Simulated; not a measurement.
## Two runs on CuI

System: CuI (F-43m, 2 atoms in the cell).
Method of run A: Kohn-Sham DFT of a periodic cell, PBE with D3(BJ), built-in PAW, no spin polarisation.

The structure derives from an entry of the Crystallography Open Database. Text and figures count atoms from 1; the logs count them from 0 in places.

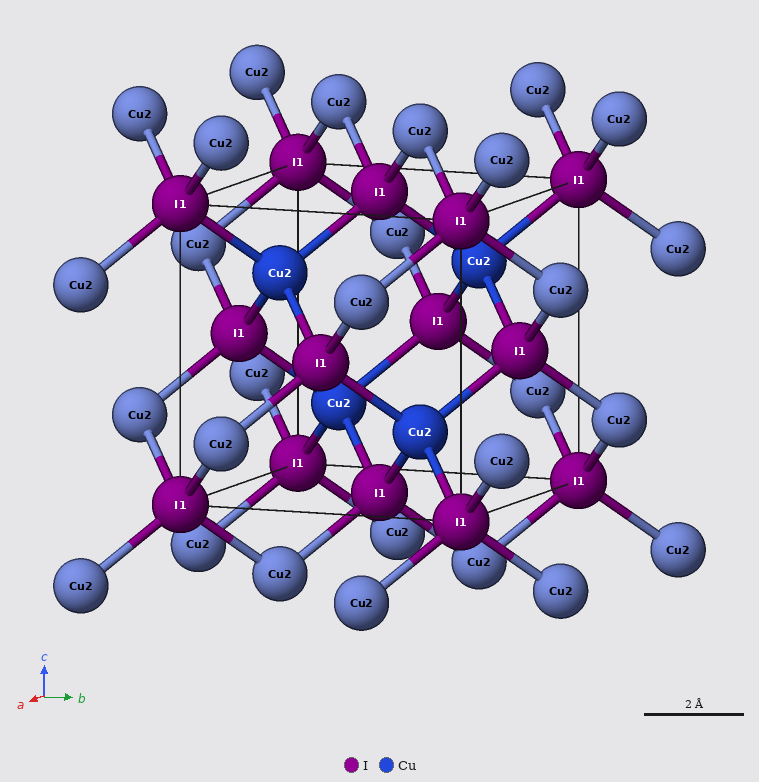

Fig. 1: The structure as given in the input (ball-and-stick view of the cell 4 times as large as that of the calculation, set on its symmetry axes, seen slightly off an axis; neighbours outside the cell are drawn fainter; atoms are numbered from 1 in the order of the input).

### The input, run A
```yaml
crystal:
  lattice:
    - [0.0, 3.0909562712, 3.0909562712]
    - [3.0909562712, 0.0, 3.0909562712]
    - [3.0909562712, 3.0909562712, 0.0]
  atoms:
    - { symbol: I, position: [0.0, 0.0, 0.0] }
    - { symbol: Cu, position: [0.75, 0.75, 0.75] }
hamiltonian:
  xc: pbe
  pseudopotentials: { kind: paw }
  dispersion: d3bj
kpoints:
  mp_grid: { grid: [8, 8, 8] }
scf:
  occupations: { method: fermi_dirac, width: 0.05 }
output:
  forces: true
  stress: true
  eigenvalues: true
```

Command:
```bash
dft run input.yaml --threads 2 --pin off --max-ram 5120MiB --backend cpu --events-out ev --progress --plain --runs-dir out
```

Hardware: 2 threads of Arm Neoverse V1, 24 GiB of memory available, shared host.

### Output, shortened to warnings, some set-up lines, iterations and results (run A)
```
Basis set: ecut = 420 eV, 1139 PW (Γ), exchange–correlation on 60×60×60 points (8 copies of the dense FFT grid, shifted against one another)
Symmetry: 24 space group operations
k-points: 29 of 512 (time reversal used)
Initial density: superposition of atomic densities (neutral atoms: chi_scale 0, normalization atom), corrected by the library's trained network
[...]
SCF iter   1: F=—  HF=-14138.990256 eV  |F-HF|=—  |Δ(HF+E_count)|=         —  Δρ=1.30e-3  dr2=8.91e-4  ethr=1.77e-3  ⟨swp⟩=6.1  Hψ=3135  notcnv=0
SCF iter   2: F=—  HF=-14138.990503 eV  |F-HF|=—  |Δ(HF+E_count)|=   2.47e-4  Δρ=2.23e-3  dr2=1.82e-3  ethr=2.47e-6  ⟨swp⟩=2.9  Hψ=1546  notcnv=0
SCF iter   3: F=—  HF=-14138.990107 eV  |F-HF|=—  |Δ(HF+E_count)|=   3.96e-4  Δρ=2.40e-4  dr2=2.89e-5  ethr=2.47e-6  ⟨swp⟩=2.1  Hψ=1048  notcnv=0
SCF iter   4: F=—  HF=-14138.990144 eV  |F-HF|=—  |Δ(HF+E_count)|=   3.66e-5  Δρ=6.76e-5  dr2=1.65e-6  ethr=8.02e-8  ⟨swp⟩=2.0  Hψ=900  notcnv=0
SCF iter   5: F=—  HF=-14138.990151 eV  |F-HF|=—  |Δ(HF+E_count)|=   7.79e-6  Δρ=2.04e-5  dr2=2.32e-7  ethr=4.57e-9  ⟨swp⟩=2.0  Hψ=900  notcnv=0
SCF iter   6: F=-14138.990152 eV  HF=-14138.990152 eV  |F-HF|=1.21e-8  |Δ(HF+E_count)|=   6.05e-7  Δρ=3.85e-6  dr2=6.93e-9  ethr=2.78e-10  ⟨swp⟩=7.0  Hψ=3068  notcnv=0
SCF 1 converged in 6 iterations: F = -14138.990152 eV  dr2 = 6.93e-9
SCF converged after 6 iterations
Free energy (F): -14138.990152 eV
Harris-Foulkes:  -14138.990152 eV  (|F-HF|=1.21e-8)
Internal energy: -14138.990151 eV  (E = F + TS)
E sigma→0 (E₀):  -14138.990152 eV
Entropy (-TS):   -0.000001 eV (-0.000 meV/atom)
Fermi energy:    7.871165 eV
--- Per-component energies (eV) ---
  E_band       = -890.020887
  E_kinetic    = 488.580853
  E_local      = -7760.357755  (includes V_loc(G=0)·N_el)
  E_nonlocal   = 314.716018
  E_hartree    = 3600.912648
  E_xc         = -214.589490
  E_vxc        = -240.141362  (∫ρ·V_xc dr)
  E_paw        = -6493.388049  (= ΣΔE_a)
  E_vpaw       = -894.640877  (= ΣTr[D̂ρ^β])
  E_aug_tail   = 0.000274  (compensation charges beyond the density's cutoff)
  E_ewald      = -4074.224412
  E_disp       = -0.640238  (pairwise vdW)
  E_smearing   = -0.000001  (= −TS)
  E_closure    = -0.000000  (closes the sum)
  Σ components = -14138.990152   (vs F -14138.990152, Δ=0.00e0)
--- Forces (eV/Å), atoms counted from 1 ---
  atom   1  I     -0.00000000     0.00000000     0.00000000
  atom   2  Cu     0.00000000     0.00000000     0.00000000
  max |Σ_I F_I| component: 1.94e-17 eV/Å
--- Stress (GPa, compression-positive) ---
       -3.723768       0.000000      -0.000000
       -0.000000      -3.723768       0.000000
        0.000000       0.000000      -3.723768
  P = ⅓ Tr σ = -3.7238 GPa (-37.238 kbar)
```

For run B the input was changed thus:
```diff
-  xc: pbe
+  xc: { exchange: slater, correlation: vwn5 }
-  dispersion: d3bj
```

How does run B compare with run A?

The total energies belong to different models, so their difference says nothing on which is more stable or more accurate. The gap on the mesh goes from 0.98 to 0.80 eV. The pressure goes from −3.72 to −6.02 GPa. The functional changes from PBE to one typed by its parts (see the changed lines). The SCF takes 7 iterations against 6.

### Output, shortened to warnings, some set-up lines, iterations and results (run B)
```
Basis set: ecut = 420 eV, 1139 PW (Γ)
Symmetry: 24 space group operations
k-points: 29 of 512 (time reversal used)
Initial density: superposition of atomic densities (neutral atoms: chi_scale 0, normalization atom), corrected by the library's trained network
[...]
SCF iter   1: F=—  HF=-13912.528441 eV  |F-HF|=—  |Δ(HF+E_count)|=         —  Δρ=9.89e-3  dr2=2.56e-2  ethr=1.77e-3  ⟨swp⟩=6.1  Hψ=3149  notcnv=0
SCF iter   2: F=—  HF=-13912.531918 eV  |F-HF|=—  |Δ(HF+E_count)|=   3.48e-3  Δρ=9.87e-3  dr2=4.02e-2  ethr=7.11e-5  ⟨swp⟩=2.1  Hψ=1516  notcnv=0
SCF iter   3: F=—  HF=-13912.521830 eV  |F-HF|=—  |Δ(HF+E_count)|=   1.01e-2  Δρ=3.23e-3  dr2=2.82e-3  ethr=7.11e-5  ⟨swp⟩=2.1  Hψ=1229  notcnv=0
SCF iter   4: F=—  HF=-13912.521425 eV  |F-HF|=—  |Δ(HF+E_count)|=   4.05e-4  Δρ=7.23e-4  dr2=1.29e-4  ethr=7.84e-6  ⟨swp⟩=2.0  Hψ=989  notcnv=0
SCF iter   5: F=—  HF=-13912.521421 eV  |F-HF|=—  |Δ(HF+E_count)|=   3.68e-6  Δρ=8.22e-5  dr2=2.73e-6  ethr=3.58e-7  ⟨swp⟩=2.1  Hψ=889  notcnv=0
SCF iter   6: F=—  HF=-13912.521419 eV  |F-HF|=—  |Δ(HF+E_count)|=   1.67e-6  Δρ=4.42e-6  dr2=7.20e-9  ethr=2.78e-10  ⟨swp⟩=5.1  Hψ=3317  notcnv=0
SCF iter   7: F=-13912.521419 eV  HF=-13912.521419 eV  |F-HF|=1.40e-10  |Δ(HF+E_count)|=   2.46e-9  Δρ=9.00e-7  dr2=2.36e-10  ethr=2.00e-11  ⟨swp⟩=1.9  Hψ=1902  notcnv=0
SCF 1 converged in 7 iterations: F = -13912.521419 eV  dr2 = 2.36e-10
SCF converged after 7 iterations
Free energy (F): -13912.521419 eV
Harris-Foulkes:  -13912.521419 eV  (|F-HF|=1.40e-10)
Internal energy: -13912.521416 eV  (E = F + TS)
E sigma→0 (E₀):  -13912.521418 eV
Entropy (-TS):   -0.000003 eV (-0.001 meV/atom)
Fermi energy:    7.390717 eV
--- Per-component energies (eV) ---
  E_band       = -899.361160
  E_kinetic    = 489.893599
  E_local      = -7768.326930  (includes V_loc(G=0)·N_el)
  E_nonlocal   = 323.330595
  E_hartree    = 3596.387663
  E_xc         = -213.364208
  E_vxc        = -240.293812  (∫ρ·V_xc dr)
  E_paw        = -6267.449825  (= ΣΔE_a)
  E_vpaw       = -896.739916  (= ΣTr[D̂ρ^β])
  E_aug_tail   = 0.000272  (compensation charges beyond the density's cutoff)
  E_ewald      = -4074.224412
  E_core_change = 1.231830  (= ΣΔE_core)
  E_smearing   = -0.000003  (= −TS)
  E_closure    = -0.000000  (closes the sum)
  Σ components = -13912.521419   (vs F -13912.521419, Δ=0.00e0)
--- Forces (eV/Å), atoms counted from 1 ---
  atom   1  I     -0.00000000     0.00000000    -0.00000000
  atom   2  Cu     0.00000000    -0.00000000     0.00000000
  max |Σ_I F_I| component: 2.31e-17 eV/Å
--- Stress (GPa, compression-positive) ---
       -6.024317      -0.000000      -0.000000
        0.000000      -6.024317       0.000000
        0.000000       0.000000      -6.024317
  P = ⅓ Tr σ = -6.0243 GPa (-60.243 kbar)
```

### The two runs side by side

```csv
quantity,run A,run B
outcome,converged,converged
free energy per atom (eV),−7069.4951,−6956.2607
gap on the mesh (eV),0.98,0.80
pressure (GPa),−3.72,−6.02
largest force (eV/Å),0.000,0.000
SCF iterations,6,7
irreducible k-points,29,29
plane waves at Γ,1139,1139
wall time (shared host),1.8 s,2 s
```

For run B: The cell is under a tension of 6.0 GPa at this level, so it is not at its volume of zero pressure.
